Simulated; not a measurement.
## Al$_{2}$Ru: single-point calculation

The run: single-point calculation of Al$_{2}$Ru (slab, 18 atoms in the cell). Method and program: DFT PBE, scalar-relativistic, plane waves, PAW, no spin polarisation.

The structure derives from a Materials Project entry. It belongs to a series of runs on one base structure; here: (1 1 1) slab cut from the bulk. Figures and captions count atoms from 1; the log counts them from 0 in places.

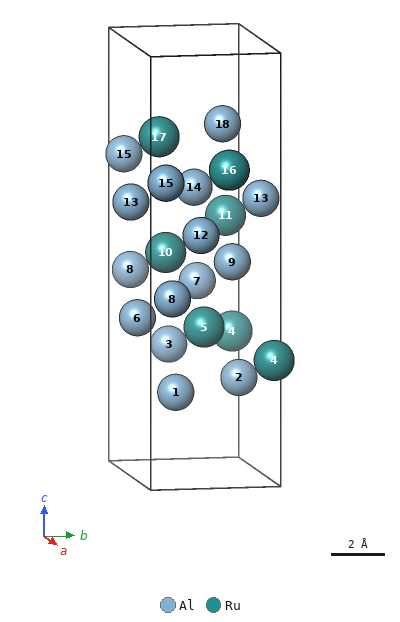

*The structure as given in the input (spheres-only view of the cell of the calculation, with the vacuum cut short, seen slightly off an axis; atoms are numbered from 1 in the order of the input). An atom can appear more than once, as a periodic image.*

## The input
```yaml
crystal:
  lattice:
    - [4.6715837672, 0.0, 0.0]
    - [1.201406552, 4.8667439481, 0.0]
    - [0.0, 0.0, 25.1939281429]
  atoms:
    - { symbol: Al, position: [0.6933207149, 0.29184704, 0.2976907752] }
    - { symbol: Al, position: [0.5483480796, 0.8242267027, 0.3112236685] }
    - { symbol: Al, position: [0.1543007645, 0.4122372374, 0.3480071639] }
    - { symbol: Ru, position: [0.0297634246, 0.9400526733, 0.359632465] }
    - { symbol: Ru, position: [0.6357161096, 0.528063208, 0.3964159604] }
    - { symbol: Al, position: [0.5111787697, 0.055878644, 0.4080412615] }
    - { symbol: Al, position: [0.1171314546, 0.6438891787, 0.4448247569] }
    - { symbol: Al, position: [0.9721588193, 0.1762688414, 0.4583576502] }
    - { symbol: Al, position: [0.5781115042, 0.764279376, 0.4951411456] }
    - { symbol: Ru, position: [0.4535741643, 0.292094812, 0.5067664466] }
    - { symbol: Ru, position: [0.0595268493, 0.8801053467, 0.5435499421] }
    - { symbol: Al, position: [0.9349895094, 0.4079207827, 0.5551752431] }
    - { symbol: Al, position: [0.5409421943, 0.9959313173, 0.5919587385] }
    - { symbol: Al, position: [0.395969559, 0.52831098, 0.6054916318] }
    - { symbol: Al, position: [0.0019222439, 0.1163215147, 0.6422751272] }
    - { symbol: Ru, position: [0.877384904, 0.6441369507, 0.6539004283] }
    - { symbol: Ru, position: [0.483337589, 0.2321474854, 0.6906839237] }
    - { symbol: Al, position: [0.3588002491, 0.7599629214, 0.7023092248] }
basis:
  ecutwfc: 420
kpoints:
  mp_grid: { grid: [8, 7, 1] }
hamiltonian:
  xc: pbe
scf:
  occupations: { method: gaussian, width: 0.05 }
output:
  forces: true
  stress: true
  eigenvalues: true
efield:
  axis: 3
  dipole_correction: true
  ramp_width: 0.04
```

Hardware: 2 threads of Intel Xeon @ 2.50GHz (Skylake/Cascade Lake), 189 GiB of memory available, shared host.

Launched with:
```bash
dft run input.yaml --threads 2 --pin off --max-ram 5120MiB --backend cpu --events-out ev --progress --plain --runs-dir out
```

## What the program printed
```
Engine: dft, x86_64-unknown-linux-gnu
Pseudopotentials: kind: paw
Pseudopotential: Al, paw, valence charge 3, recommended cutoff 420 eV (normal), Al.paw
Pseudopotential: Ru, paw, valence charge 16, recommended cutoff 420 eV (normal), Ru.paw
Functional definition: PBE
  parameter kappa = 0.804
  parameter beta = 0.06672455060314922
  exchange = pbe_x(kappa = kappa, mu = beta*pi^2/3)
  correlation = pbe_c(beta = beta)
Crystal: 18 atoms, lattice volume = 572.794 Å³
Basis set: ecut = 420 eV, 11181 PW (Γ), exchange–correlation on 64×72×360 points (8 copies of the dense FFT grid, shifted against one another)
Bands: 84, of which v1, the nominal top of the filled ones, is band 66 counted from 1 (65 counted from 0)
Symmetry: 1 space group operations
Space group: P1 (ITA 1), of the structure as read, at distance tolerance 8.3e-5 Å
k-points: 29 of 56 (time reversal used)
Non-local potential: Al, projectors of the file, l = 0: 2, l = 1: 2, l = 2: 1
Non-local potential: Ru, projectors of the file, l = 0: 3, l = 1: 2, l = 2: 2, l = 3: 1
PAW form: soft (Blöchl's): semilocal exchange-correlation on the pseudo side does not see the compensation charge
PAW one-centre angular grid: Al, 110 points (default); XC on 64 Gauss nodes
PAW one-centre angular grid: Ru, 590 points (default); XC on 64 Gauss nodes
Initial density: superposition of atomic densities (neutral atoms: chi_scale 0, normalization atom), corrected by the library's trained network
Initial wavefunctions: pseudopotential atomic-orbital guess
Functional: x = pbe(κ = 0.804, μ = 0.2195149727645171), c = pbe(β = 0.06672455060314922)
SCF iter   1: F=—  HF=-41727.790870 eV  |F-HF|=—  |Δ(HF+E_count)|=         —  Δρ=5.90e-3  dr2=1.12e0  ethr=1.77e-3  p=-0.012 e·Å  D=-3.80e-3 V/Å  ΔV_dip=0.10 eV  dr2_dipole=4.42e-1  V_vac-E_F(+/−)=4.68/4.59 eV  ⟨swp⟩=9.0  Hψ=12051  notcnv=0  defer=62
efield: sawtooth ramp at fractional position 0.9800 (placed from the atoms, in the widest stretch of the axis that holds none; the zero of the levels goes with the place), width 0.0400; the density the first Hamiltonian is built on has a dipole p = -0.012 e·Å; the dipole correction subtracts the counter field D = -3.80e-3 V/Å, which shifts the + side's vacuum level by +0.10 eV against the − side's; the planar-averaged density in the ramp window peaks in size at 2.5e-5 e/Å³
preconditioner: auto → LDOS  [metal: Δε(μ)=0.012 eV  Ē_g=5.624 eV  σ=0.050 eV  W_gap=0.14  n_scr=96 (ndim 8)  ℏωp=14.2 eV  f_vac=0.468  D(μ)=6.33/eV (n_scr^D=26)  β→1.0]
SCF iter   2: F=—  HF=-41727.952720 eV  |F-HF|=—  |Δ(HF+E_count)|=   1.62e-1  Δρ=1.25e-2  dr2=5.35e0  ethr=8.46e-4  p=-0.007 e·Å  D=-2.13e-3 V/Å  ΔV_dip=0.05 eV  dr2_dipole=2.29e0  V_vac-E_F(+/−)=4.56/4.51 eV  ⟨swp⟩=2.1  Hψ=3660  notcnv=0  defer=302  recentre
SCF iter   3: F=—  HF=-41727.753822 eV  |F-HF|=—  |Δ(HF+E_count)|=   1.99e-1  Δρ=3.30e-3  dr2=3.27e-1  ethr=8.46e-4  p=0.000 e·Å  D=1.69e-5 V/Å  ΔV_dip=-0.00 eV  dr2_dipole=1.35e-1  V_vac-E_F(+/−)=4.59/4.59 eV  ⟨swp⟩=2.1  Hψ=3147  notcnv=0  defer=302
SCF iter   4: F=—  HF=-41727.745783 eV  |F-HF|=—  |Δ(HF+E_count)|=   8.04e-3  Δρ=6.51e-4  dr2=1.57e-2  ethr=2.48e-4  p=0.006 e·Å  D=1.90e-3 V/Å  ΔV_dip=-0.05 eV  dr2_dipole=1.00e-2  V_vac-E_F(+/−)=4.53/4.58 eV  ⟨swp⟩=1.7  Hψ=2818  notcnv=0  defer=300
SCF iter   5: F=—  HF=-41727.745539 eV  |F-HF|=—  |Δ(HF+E_count)|=   2.44e-4  Δρ=3.15e-4  dr2=1.53e-3  ethr=1.19e-5  p=0.010 e·Å  D=3.05e-3 V/Å  ΔV_dip=-0.08 eV  dr2_dipole=5.26e-4  V_vac-E_F(+/−)=4.51/4.59 eV  ⟨swp⟩=2.0  Hψ=3010  notcnv=0  defer=300
SCF iter   6: F=—  HF=-41727.745512 eV  |F-HF|=—  |Δ(HF+E_count)|=   2.64e-5  Δρ=9.93e-5  dr2=1.09e-4  ethr=1.16e-6  p=0.011 e·Å  D=3.45e-3 V/Å  ΔV_dip=-0.09 eV  dr2_dipole=2.13e-5  V_vac-E_F(+/−)=4.50/4.59 eV  ⟨swp⟩=2.2  Hψ=3054  notcnv=0  defer=300
SCF iter   7: F=—  HF=-41727.745538 eV  |F-HF|=—  |Δ(HF+E_count)|=   2.58e-5  Δρ=6.33e-5  dr2=4.22e-5  ethr=8.26e-8  p=0.011 e·Å  D=3.47e-3 V/Å  ΔV_dip=-0.09 eV  dr2_dipole=2.21e-7  V_vac-E_F(+/−)=4.50/4.59 eV  ⟨swp⟩=2.2  Hψ=3494  notcnv=0  defer=300
SCF iter   8: F=—  HF=-41727.745681 eV  |F-HF|=—  |Δ(HF+E_count)|=   1.43e-4  Δρ=2.52e-5  dr2=1.43e-5  ethr=3.19e-8  p=0.011 e·Å  D=3.51e-3 V/Å  ΔV_dip=-0.09 eV  dr2_dipole=7.59e-6  V_vac-E_F(+/−)=4.50/4.59 eV  ⟨swp⟩=2.0  Hψ=3011  notcnv=0  defer=300
SCF iter   9: F=—  HF=-41727.745682 eV  |F-HF|=—  |Δ(HF+E_count)|=   5.54e-7  Δρ=9.63e-6  dr2=2.70e-6  ethr=1.08e-8  p=0.011 e·Å  D=3.54e-3 V/Å  ΔV_dip=-0.09 eV  dr2_dipole=1.65e-6  V_vac-E_F(+/−)=4.50/4.59 eV  ⟨swp⟩=1.8  Hψ=2636  notcnv=0  defer=300
SCF iter  10: F=—  HF=-41727.745682 eV  |F-HF|=—  |Δ(HF+E_count)|=   5.20e-7  Δρ=4.38e-6  dr2=5.89e-7  ethr=2.05e-9  p=0.011 e·Å  D=3.56e-3 V/Å  ΔV_dip=-0.09 eV  dr2_dipole=3.39e-7  V_vac-E_F(+/−)=4.50/4.59 eV  ⟨swp⟩=2.2  Hψ=2892  notcnv=0  defer=300
SCF iter  11: F=-41727.745683 eV  HF=-41727.745682 eV  |F-HF|=8.89e-9  |Δ(HF+E_count)|=   1.36e-7  Δρ=2.28e-6  dr2=6.43e-8  ethr=7.58e-11  p=0.011 e·Å  D=3.57e-3 V/Å  ΔV_dip=-0.09 eV  dr2_dipole=8.29e-9  V_vac-E_F(+/−)=4.50/4.59 eV  ⟨swp⟩=18.8  Hψ=14358  notcnv=0
SCF 1 converged in 11 iterations: F = -41727.745683 eV  dr2 = 6.43e-8
  greatest PAW one-centre occupation: 0.999 electrons in one spin orbital (limit 2), on the Ru atom at site 16 (counted from 0), in its partial waves of l = 0
```

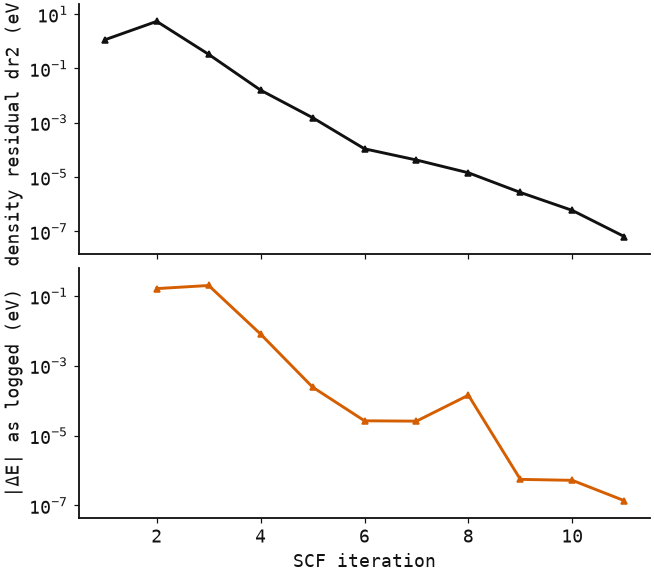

*Convergence of the self-consistent field: density residual dr2 and size of the energy change against the SCF iteration.*

The residual comes down, with one marked jump up, by a factor of about 5, at step 2.

```
SCF converged after 11 iterations
Free energy (F): -41727.745683 eV
Harris-Foulkes:  -41727.745682 eV  (|F-HF|=8.89e-9)
Internal energy: -41727.734932 eV  (E = F + TS)
E sigma→0 (E₀):  -41727.740307 eV
Entropy (-TS):   -0.010751 eV (-0.597 meV/atom)
Fermi energy:    3.467936 eV
Dipole field:    D = 0.003640 V/Å  (p = 0.011521 e·Å, saw-weighted, corrected)
Work function:   Φ+ = 4.4998 eV   Φ− = 4.5915 eV
Levels:          The Fermi level and band energies are counted from a zero that moves with the ramp; work functions are not
--- Per-component energies (eV) ---
  E_band       = -2190.085355
  E_kinetic    = 3375.902593
  E_local      = -105888.767411  (includes V_loc(G=0)·N_el)
  E_nonlocal   = 2190.619545
  E_hartree    = 50649.425882
  E_xc         = -1621.602246
  E_vxc        = -1784.107401  (∫ρ·V_xc dr)
  E_paw        = -26379.056925  (= ΣΔE_a)
  E_vpaw       = -1382.458372  (= ΣTr[D̂ρ^β])
  E_aug_tail   = -0.001116  (compensation charges beyond the density's cutoff)
  E_efield     = 0.000021  (sawtooth field / dipole correction)
  E_vefield    = -0.183051  (∫n·V_field dr)
  E_ewald      = 35945.744726
  E_smearing   = -0.010751  (= −TS)
  E_closure    = 0.000000  (closes the sum)
  Σ components = -41727.745683   (vs F -41727.745683, Δ=0.00e0)
--- Forces (eV/Å), atoms counted from 1 ---
  atom   1  Al     0.11349408    -0.12722419    -0.22907908
  atom   2  Al    -0.22320191    -0.39973822    -0.13028936
  atom   3  Al    -0.04820701     0.53972653    -0.20781382
  atom   4  Ru     0.17662288     0.09989651     0.24986585
  atom   5  Ru     0.09434636     0.08597541     0.52913238
  atom   6  Al    -0.03541989    -0.06883339    -0.09026655
  atom   7  Al     0.02597640     0.01887295     0.05577547
  atom   8  Al    -0.03202170    -0.00859603    -0.00676066
  atom   9  Al    -0.01012587    -0.01418812    -0.00927552
  atom  10  Ru    -0.03276358    -0.01580000     0.02538065
  atom  11  Ru     0.05410206     0.07927386    -0.32135642
  atom  12  Al    -0.00040015     0.14534928     0.27429934
  atom  13  Al     0.16021314    -0.08441699     0.55439825
  atom  14  Al    -0.01474938    -0.08276201     0.62360424
  atom  15  Al    -0.12750306     0.34739461     1.21426334
  atom  16  Ru     0.07497159    -0.11592066    -0.71617853
  atom  17  Ru    -0.50325490     0.01159958    -1.86300291
  atom  18  Al     0.32791302    -0.41062053     0.04722692
  max |Σ_I F_I| component: 7.64e-5 eV/Å
--- Stress (GPa, compression-positive) ---
       -2.482327      -0.232757      -0.181781
       -0.232757      -1.470979      -0.369621
       -0.181781      -0.369621      -1.034947
  P = ⅓ Tr σ = -1.6628 GPa (-16.628 kbar)
--- Band table (eV; the first three rows and the last of 29) ---
  k-point 0: bands = ["-68.7667", "-68.7460", "-68.7312", "-68.7197", "-68.3399", "-68.1438", "-38.8926", "-38.8746", "-38.8224", "-38.8081", "-38.7946", "-38.7890", "-38.7735", "-38.7670", "-38.7384", "-38.7236", "-38.7154", "-38.6717", "-38.4026", "-38.3751", "-38.3311", "-38.2298", "-38.1767", "-38.1119", "-6.8229", "-5.9495", "-4.7194", "-3.2910", "-2.5043", "-2.3123", "-2.0156", "-1.5216", "-0.8721", "-0.6451", "-0.5414", "-0.3372", "-0.2338", "-0.1747", "0.0886", "0.2181", "0.3777", "0.4529", "0.4726", "0.6197", "0.7069", "0.8287", "1.0085", "1.1386", "1.1991", "1.3125", "1.4161", "1.6049", "1.7229", "1.7543", "1.8663", "2.0039", "2.2010", "2.2513", "2.4073", "2.6083", "2.6375", "2.7178", "2.8194", "3.0208", "3.2725", "3.5442", "4.0931", "4.2504", "4.3967", "4.5682", "4.7740", "5.0737", "5.3007", "5.6657", "5.8413", "5.9266", "6.2277", "6.3219", "6.5635", "6.7460", "6.8419", "7.1684", "7.4137", "7.5122"]
  k-point 1: bands = ["-68.7666", "-68.7458", "-68.7314", "-68.7197", "-68.3399", "-68.1438", "-38.8908", "-38.8727", "-38.8232", "-38.8086", "-38.7973", "-38.7889", "-38.7737", "-38.7675", "-38.7381", "-38.7233", "-38.7159", "-38.6712", "-38.4020", "-38.3753", "-38.3310", "-38.2303", "-38.1769", "-38.1120", "-6.6877", "-5.8214", "-4.6083", "-3.2571", "-2.8800", "-2.4723", "-2.0287", "-1.5891", "-1.2117", "-0.9093", "-0.5594", "-0.3294", "-0.1802", "0.0367", "0.1436", "0.2089", "0.3401", "0.4386", "0.5646", "0.6661", "0.7863", "0.8822", "1.0386", "1.0566", "1.2513", "1.3944", "1.4528", "1.5667", "1.6881", "1.7585", "1.8392", "1.9921", "2.1120", "2.3079", "2.4341", "2.4797", "2.6108", "2.6770", "2.8278", "2.9815", "3.2394", "3.4591", "4.0999", "4.3799", "4.6312", "4.6946", "4.8268", "5.0969", "5.2486", "5.6146", "5.7765", "5.9612", "6.0150", "6.3539", "6.5674", "6.7159", "7.2021", "7.3288", "7.4686", "7.6329"]
  k-point 2: bands = ["-68.7665", "-68.7453", "-68.7319", "-68.7198", "-68.3398", "-68.1438", "-38.8865", "-38.8681", "-38.8248", "-38.8105", "-38.8031", "-38.7899", "-38.7747", "-38.7678", "-38.7374", "-38.7228", "-38.7169", "-38.6702", "-38.4006", "-38.3758", "-38.3308", "-38.2314", "-38.1774", "-38.1122", "-6.2896", "-5.4468", "-4.3162", "-3.8300", "-3.1821", "-2.8711", "-2.3126", "-1.8150", "-1.2841", "-0.9906", "-0.5971", "-0.3036", "-0.1930", "-0.0815", "0.1361", "0.2317", "0.3072", "0.3995", "0.5146", "0.7068", "0.8940", "0.9670", "1.0610", "1.1851", "1.3044", "1.4278", "1.4987", "1.5662", "1.6212", "1.6671", "1.8530", "1.9630", "2.1069", "2.2164", "2.3029", "2.4392", "2.5699", "2.6701", "2.7296", "3.0489", "3.2262", "3.3442", "4.1125", "4.5074", "4.7136", "4.8504", "5.0464", "5.1243", "5.2536", "5.7343", "5.8861", "5.9866", "6.2214", "6.4665", "6.7820", "6.9019", "7.1588", "7.2672", "7.5814", "7.7658"]
  k-point 28: bands = ["-68.7663", "-68.7448", "-68.7323", "-68.7200", "-68.3398", "-68.1439", "-38.8935", "-38.8720", "-38.8400", "-38.8252", "-38.7884", "-38.7777", "-38.7679", "-38.7623", "-38.7373", "-38.7255", "-38.7163", "-38.6703", "-38.4048", "-38.3762", "-38.3315", "-38.2296", "-38.1773", "-38.1106", "-4.6618", "-4.0950", "-3.8083", "-3.5206", "-3.3066", "-2.8688", "-2.7306", "-2.5627", "-2.1929", "-1.7787", "-1.3186", "-1.0336", "-0.7290", "-0.4435", "-0.1849", "-0.0246", "0.1630", "0.3288", "0.5051", "0.7211", "0.8578", "0.9741", "1.0035", "1.1857", "1.2720", "1.3454", "1.4173", "1.5002", "1.5808", "1.6195", "1.6974", "1.8768", "2.0239", "2.1149", "2.3806", "2.4556", "2.5552", "2.6203", "2.7286", "2.8514", "3.0433", "3.2459", "3.3846", "3.4363", "4.1015", "4.2512", "4.3966", "4.5733", "4.8597", "5.2202", "5.4304", "5.9541", "6.1797", "7.1950", "7.2970", "7.4945", "7.8748", "8.0099", "8.2049", "8.5863"]
```

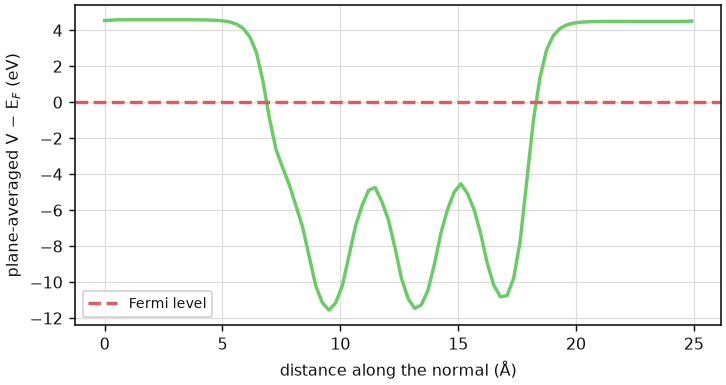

*Plane average of the electrostatic potential energy of an electron across the cell, from the Fermi level.*

The vacuum level lies 4.50 eV above the Fermi level on the upper side and 4.59 eV on the lower.

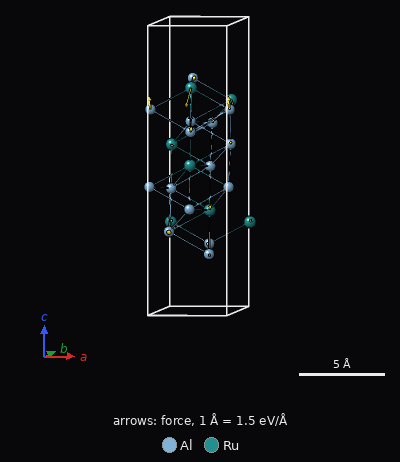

*Forces on the atoms as yellow arrows (ball-and-stick view of the cell of the calculation, with the vacuum cut short, seen slightly off an axis); the smallest are left out.*

The largest act on Ru17 (1.93 eV/Å); Al15 (1.27 eV/Å); Ru16 (0.73 eV/Å); Al14 (0.63 eV/Å), among others. Atoms are counted from 1 in the order of the input and aren't labelled in the picture. The geometry is not a stationary point of this energy.

## Key numbers

| quantity | value |
| --- | --- |
| outcome | converged |
| electrons treated | 132 |
| free energy | −41727.7457 eV |
| work function, top face | 4.50 eV |
| work function, bottom face | 4.59 eV |
| Fermi energy | 3.468 eV |
| gap on the k-point mesh | none (metallic) |
| work function (upper face) | 4.50 eV |
| largest force (length of the vector) | 1.930 eV/Å |
| wall time | 2.3 min (CPU time 4.5 min) |
| peak memory | 1.4 GiB |
